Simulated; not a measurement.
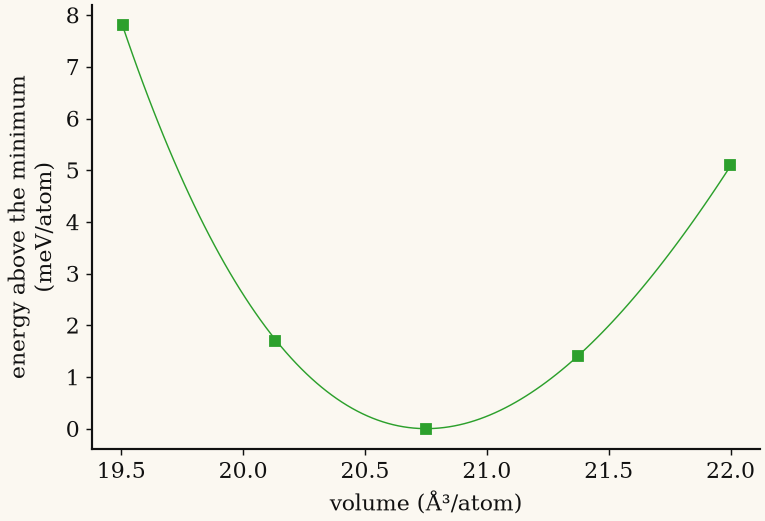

The picture above shows the energy above the minimum against volume.

Computed with an electronic-structure code: third-order Birch-Murnaghan fit to density functional energies at scaled volumes of the given relaxed cell, shape and atoms relaxed at each volume (as far as symmetry leaves them free); energies count from the fitted minimum; plane waves with PAW datasets, Γ-centred k mesh. Level: r2SCAN, no spin polarisation.

For which of these solids was it computed?
A. CO₂, Cmce (No. 64)
B. Sr, Im-3m (No. 229)
C. NaCuTe, P4/nmm (No. 129)
D. GeS, Cmcm (No. 63)

Answer. D, GeS: energy above the minimum from 0.0 meV/atom to 7.8 meV/atom, V0 20.75 Å³/atom, B0 26.9 GPa. The others give: NaCuTe, energy above the minimum from 0.0 meV/atom to 10.6 meV/atom, V0 22.53 Å³/atom, B0 36.9 GPa; CO₂, energy above the minimum from 0.0 meV/atom to 1.4 meV/atom, V0 14.64 Å³/atom, B0 7.19 GPa; Sr, energy above the minimum from 0.0 meV/atom to 6.4 meV/atom, V0 55.43 Å³/atom, B0 10.2 GPa.

For GeS, limits of the calculation: a crossing between the sampled k points may be missed; pressure derivative unusual.

Timing: 20 of the runs behind this needed 5.5 s to 2.7 min of wall time each (median 80 s), on one thread of Arm Neoverse V1 or Arm Neoverse V2. The hosts were shared, so the times are rough. The program was a development build.
